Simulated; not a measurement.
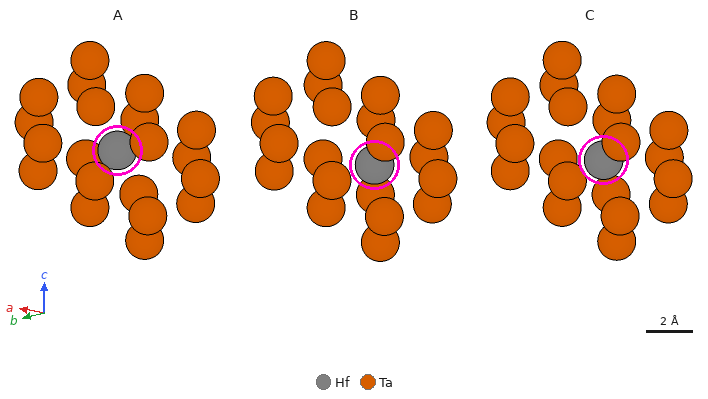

3 geometries from a converged minimum-energy path of a defect cell of composition HfTa14 (15 atoms in the cell), shuffled. The picture is a spheres-only view of the atoms within 4.8 Å of the middle of the path, seen from a free direction. The moving atom is ringed, with any periodic copies.

All numbers below come from DFT PBE, scalar-relativistic, plane waves, PAW. Run with plane-wave cutoff 420 eV; k-point mesh 4 × 4 × 4; Gaussian smearing 0.1 eV; 5 movable images; climbing image.

**One of them is the converged climbing image. Which?**

A. In order along the path, whose images run from 0 to 6: B (image 0, 0.00 eV), C (image 1, +0.12 eV), A (image 3, +0.63 eV). The Hf atom travels furthest, 2.31 Å from end to end, along [1 1 1], on a straight line. At the highest image its nearest neighbour (Ta) is 2.83 Å away, against 2.86 Å at the start, and the surrounding atoms stand up to 0.06 Å off the mean of their end positions.

Limits of the set-up: the periodic images lie only 6.6 Å apart, so the values are limited by the cell's size.

Time and hardware: a run of the PBE path search behind this (15 atoms in its input) took 10 min of wall time on 4 threads of Intel Xeon Platinum 8559C (Emerald Rapids), with a peak memory of 4.6 GiB. The host was shared, and the program was a development build.
